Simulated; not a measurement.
```yaml
crystal:
  lattice:
    - [7.73529, 0.00000, 0.00000]
    - [0.00000, 3.86765, 0.00000]
    - [0.00000, 0.00000, 28.16484]
  atoms:
    - { symbol: H, position: [0.50000, 0.68545, 0.30179] }
    - { symbol: H, position: [0.50000, 0.31455, 0.30179] }
    - { symbol: H, position: [0.00000, 0.31455, 0.30179] }
    - { symbol: H, position: [0.00000, 0.68545, 0.30179] }
    - { symbol: Si, position: [0.50000, 0.00000, 0.33234] }
    - { symbol: Si, position: [0.00000, 0.00000, 0.33234] }
    - { symbol: Si, position: [0.75000, 0.00000, 0.38089] }
    - { symbol: Si, position: [0.25000, 0.00000, 0.38089] }
    - { symbol: Si, position: [0.75000, 0.50000, 0.42944] }
    - { symbol: Si, position: [0.25000, 0.50000, 0.42944] }
    - { symbol: Si, position: [0.99998, 0.50000, 0.47978] }
    - { symbol: Si, position: [0.50032, 0.50000, 0.47606] }
    - { symbol: Si, position: [0.00060, 0.00000, 0.52969] }
    - { symbol: Si, position: [0.49724, 0.00000, 0.52313] }
    - { symbol: Si, position: [0.25988, 0.00000, 0.57540] }
    - { symbol: Si, position: [0.74045, 0.00000, 0.57498] }
    - { symbol: Si, position: [0.34230, 0.50000, 0.61788] }
    - { symbol: Si, position: [0.65399, 0.50000, 0.61537] }
    - { symbol: H, position: [0.27782, 0.50000, 0.66819] }
```

Relaxed with some atoms or directions held in place (force components of up to 0.4 eV/Å remain); the program warned that a starting moment wasn't kept; spin-polarised, but the moments vanished.

All numbers below come from DFT PBE, scalar-relativistic, plane waves, PAW.

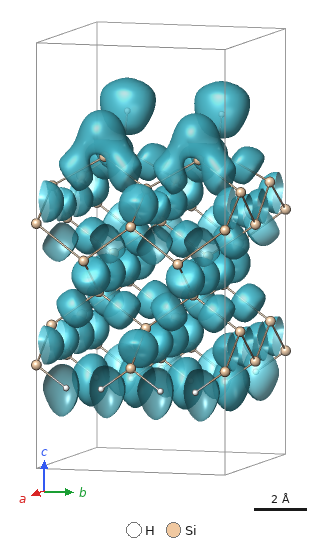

Si14H5 (slab). Isosurface of the electron localisation function at 0.75 (cyan), seen slightly off an axis. Core shells and regions of very low density are left out. Sticks mark near contacts.

In a PAW calculation such maps are meaningful between the atoms, not at the nuclei.

Identify the bonds, lone pairs and shells in this picture.

Answer. At this value the surface marks out 22 regions between bonded Si–Si atoms, five regions around hydrogen nuclei and one region on Si in which the atom's valence shell and bonds are merged, counted in one cell of 19 atoms. Counts are for one cell; the picture repeats the cell along the surface.

Values along some short contacts:
Si–H (1.49 Å): the ELF climbs to about 1 towards the hydrogen, as it does in any bond to H; an ordinary covalent bond to hydrogen. Si–Si (2.34 Å): the ELF peaks at about 0.95 between the atoms.

Does the calculation give a band gap?

Answer. It is metallic or semimetallic at this level of theory: no gap opens.
